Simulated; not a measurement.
Ti (slab)

```cif
data_structure
_symmetry_space_group_name_H-M 'P 1'
_symmetry_Int_Tables_number 1
_cell_length_a 5.7103
_cell_length_b 5.7103
_cell_length_c 22.0567
_cell_angle_alpha 90.000
_cell_angle_beta 90.000
_cell_angle_gamma 90.000
_cell_volume 719.21
loop_
_atom_site_label
_atom_site_type_symbol
_atom_site_fract_x
_atom_site_fract_y
_atom_site_fract_z
_atom_site_occupancy
Ti1 Ti 0.25000 0.25000 0.36270 1
Ti2 Ti 0.25000 0.75000 0.36270 1
Ti3 Ti 0.75000 0.25000 0.36270 1
Ti4 Ti 0.75000 0.75000 0.36270 1
Ti5 Ti 0.50000 0.50000 0.45423 1
Ti6 Ti 0.50000 0.00000 0.45423 1
Ti7 Ti 0.00000 0.50000 0.45423 1
Ti8 Ti 0.00000 0.00000 0.45423 1
Ti9 Ti 0.75000 0.75000 0.55049 1
Ti10 Ti 0.75000 0.25000 0.55049 1
Ti11 Ti 0.25000 0.75000 0.55049 1
Ti12 Ti 0.25000 0.25000 0.55049 1
Ti13 Ti 0.00000 0.00000 0.63706 1
Ti14 Ti 0.00000 0.50000 0.63706 1
Ti15 Ti 0.50000 0.00000 0.63706 1
Ti16 Ti 0.50000 0.50000 0.63706 1
```

Relaxed with some atoms or directions held in place (force components of up to 0.5 eV/Å remain); computed without spin polarisation.

The calculation used DFT PBE+D3(BJ), scalar-relativistic, plane waves, PAW.

Question: What will maps of the valence pseudo-density and electron localisation function show?

Answer: Ti–Ti (2.78 Å): ρ is about 0.23 e/Å³ halfway; the ELF is about 0.25 at the midpoint; no localised pair shows between them.
Ti–Ti (2.86 Å): the density is about 0.21 e/Å³ at the midpoint; the ELF is about 0.25 at the midpoint (no localised pair shows between them).
Ti–Ti (2.93 Å): ρ is about 0.19 e/Å³ halfway; the ELF is about 0.25 at the midpoint (no shared electron pair shows on this line).

Question: Does the calculation give a band gap?

Answer: It is metallic or semimetallic at this level of theory: no gap opens.

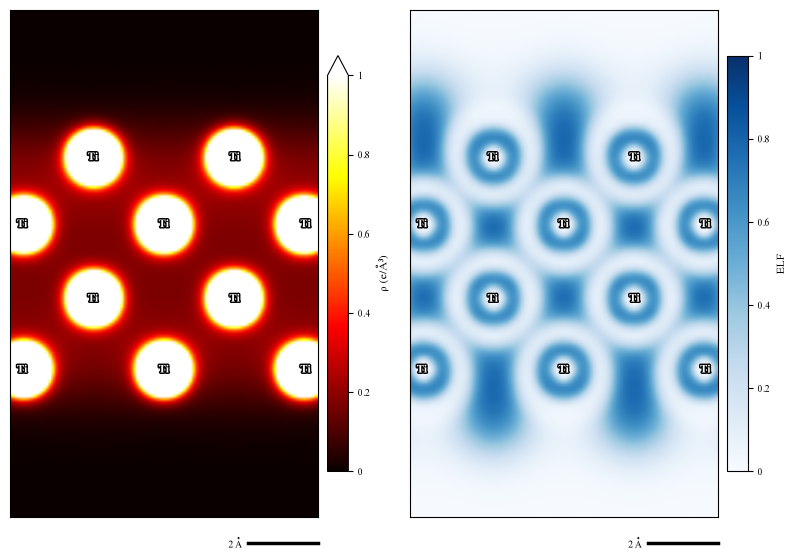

Computed valence pseudo-density and electron localisation function on the (11̄0) plane of the calculation cell, a cut from vacuum to vacuum, in this order. 

Core electrons are frozen (PAW), and the valence fields are smoothed inside the atomic spheres.

Time and hardware: a run of the PBE+D3(BJ) relaxation behind this (16 atoms in its input) needed 59 s on 4 threads of Intel Xeon at 2.7 GHz, with a peak memory of 1.7 GiB. The command was `dft run input.yaml --threads 4 --pin off --max-ram 10240MiB --backend cpu --events-out ev --progress --plain --runs-dir out`. The host was shared, so the time is rough. The program was a development build.
